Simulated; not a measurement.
LaAs$_{2}$Ru$_{2}$

The calculation's input:

```
crystal:
  lattice:
    - [-2.0903382746, 2.0903382746, 5.463883134]
    - [2.0903382746, -2.0903382746, 5.463883134]
    - [2.0903382746, 2.0903382746, -5.463883134]
  atoms:
    - { symbol: La, position: [0.0, 0.0, 0.0] }
    - { symbol: Ru, position: [0.25, 0.75, 0.5] }
    - { symbol: Ru, position: [0.75, 0.25, 0.5] }
    - { symbol: As, position: [0.63769329, 0.63769329, 0.0] }
    - { symbol: As, position: [0.36230671, 0.36230671, 0.0] }
hamiltonian:
  xc: pbe
  pseudopotentials: { kind: paw }
kpoints:
  mp_grid: { grid: [7, 7, 7] }
scf:
  occupations: { method: fermi_dirac, width: 0.05 }
output:
  forces: true
  stress: true
  eigenvalues: true
  write_density: true
  write_potential: true
  elf: true
  volumetric_format: npy
```

Command:

```sh
dft run input.yaml --threads 2 --pin off --max-ram 5632MiB --backend cpu --events-out ev --progress --plain --runs-dir out
```

Below, planes, directions and counts refer to the conventional cell (a = 4.18 Å, b = 4.18 Å, c = 10.93 Å, α = 90.00°, β = 90.00°, γ = 90.00°).

Space group I4/mmm; a structure from a database of computed crystals, not necessarily the ambient phase; not relaxed (largest force 0.3 eV/Å).

Theory: Kohn-Sham DFT of a periodic cell, PBE, built-in PAW.

Core electrons are frozen (PAW), and the valence fields are smoothed inside the atomic spheres.

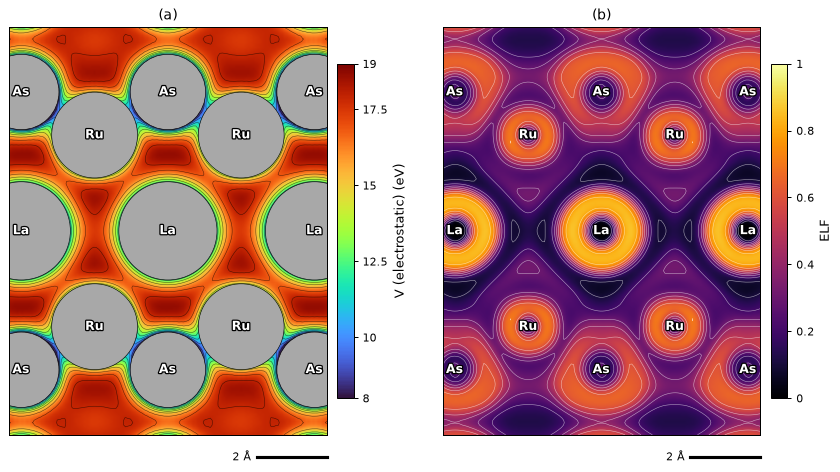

Figure 1. (a) electrostatic potential energy of an electron; (b) electron localisation function on the (010) plane of the conventional cell. Grey discs cover the atomic cores in the potential map.

Interpret the plot.

- Atoms in the plane: La, Ru and As.
- As–Ru (2.42 Å): the ELF is about 0.40 at the midpoint.
- La–Ru (3.44 Å): the ELF is about 0.15 at the midpoint; no shared electron pair shows on this line.
- The features right at La and Ru lie inside the PAW spheres, where the map follows smoothed inner orbitals and isn't to be read closely.
- Outside the cores the potential energy rises away from the atoms and is highest about 1.8 Å from the nearest atoms; its zero is arbitrary.

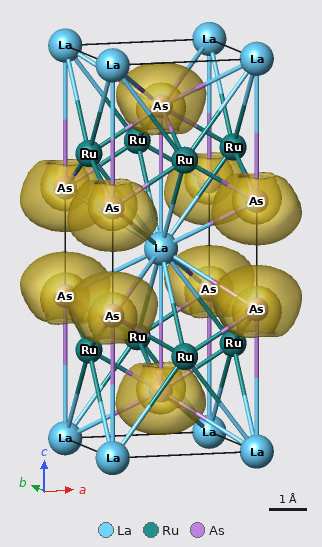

Figure 2. Isosurface of the ELF at 0.55 (yellow), seen slightly off an axis. Core shells and regions of very low density are left out. Sticks mark near contacts.

Where are the electrons localised?

At this value the surface marks out four regions wrapped around As (the valence shell of each), counted in one cell of 10 atoms. Regions shared between cells count once. Profiles from the grid: La–As (3.32 Å): the ELF is about 0.10 at the midpoint.

Does the calculation make it a metal, or give it a gap?

It has no gap at the Fermi level in this calculation.

Run time: the PBE single point behind this (5 atoms in its input) took 7.6 s (wall time) on 2 threads of Arm Neoverse V1, with a peak memory of 0.52 GiB. The host was shared with other jobs. The program was a development build.
